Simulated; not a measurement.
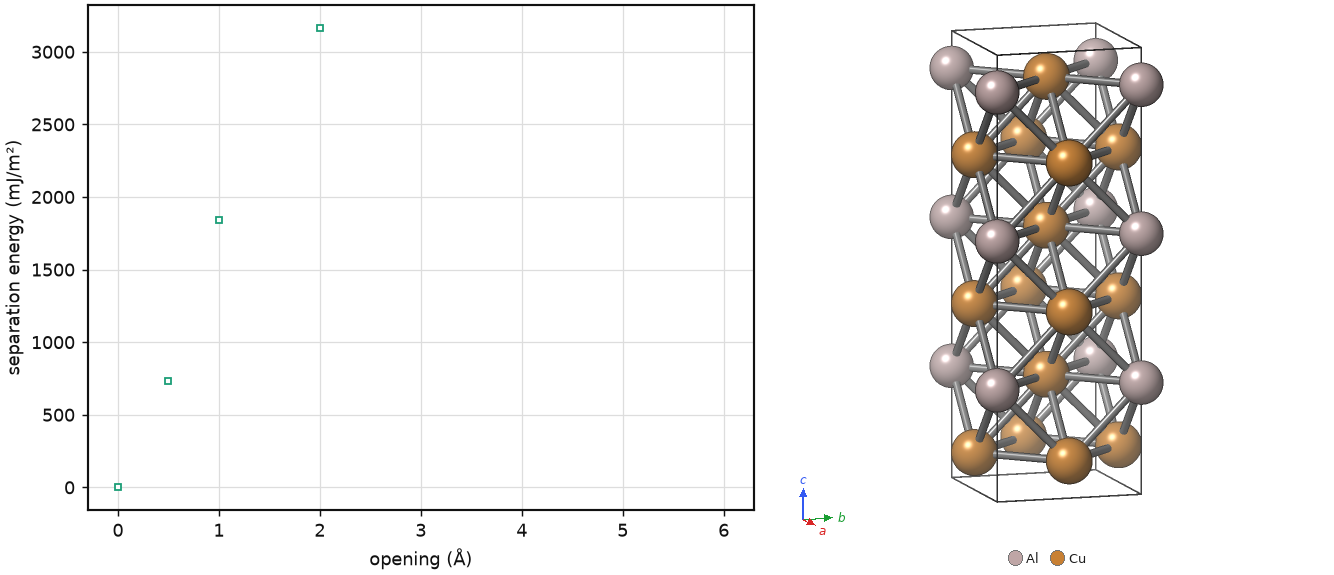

The plot gives the computed separation energy against opening for AlCu₃, space group Pm-3m (No. 221). The cell is drawn beside the plot.

Structure:
```xyz
12
Lattice="0.0000 -3.6319 0.0000 0.0000 0.0000 -3.6319 10.8956 0.0000 0.0000" Properties=species:S:1:pos:R:3 pbc="T T T"
Al    2.7237    0.0000    0.0000
Al    6.3556    0.0000    0.0000
Al    9.9875    0.0000    0.0000
Cu    0.9078   -1.8159    0.0000
Cu    4.5397   -1.8159    0.0000
Cu    8.1715   -1.8159    0.0000
Cu    0.9078   -3.6319   -1.8159
Cu    4.5397   -3.6319   -1.8159
Cu    8.1715   -3.6319   -1.8159
Cu    9.9875   -1.8159   -1.8159
Cu    2.7237   -1.8159   -1.8159
Cu    6.3556   -1.8159   -1.8159
```

How it was computed, with an electronic-structure code: rigid opening of a crystal across a plane by lengthening cell vector c along the normal, one cut a cell, unrelaxed, by plane-wave density functional theory with PAW datasets, free energies less that of the undisturbed cell; scalar-relativistic. Level: PBEsol, no spin polarisation.

- wave cutoff: 420 eV
- k mesh: 13×13×5
- occupations: Gaussian
- smearing width: 0.15 eV
- k shift: (0, 0, 0) (mesh steps)
- start: relaxed
- height of the cut: 0 (fraction of cell vector c)

The points at opening 3.0 Å and 6.0 Å are left out of the plot. What values does the calculation give there?

| opening (Å) | separation energy (mJ/m²) |
| --- | --- |
| 3.0 | 3569.7 |
| 6.0 | 3665.6 |

Cost: 6 of the runs behind this (PBEsol single point; inputs of 12 atoms) needed 53 s to 2.9 min of wall time each (median 2.4 min), on 2 threads of Arm Neoverse V1. Launch command: `dft run input.yaml --threads 2 --pin off --max-ram 5120MiB --backend cpu --events-out ev --progress --plain --runs-dir out`. The hosts were shared with other jobs. The program was a development build.
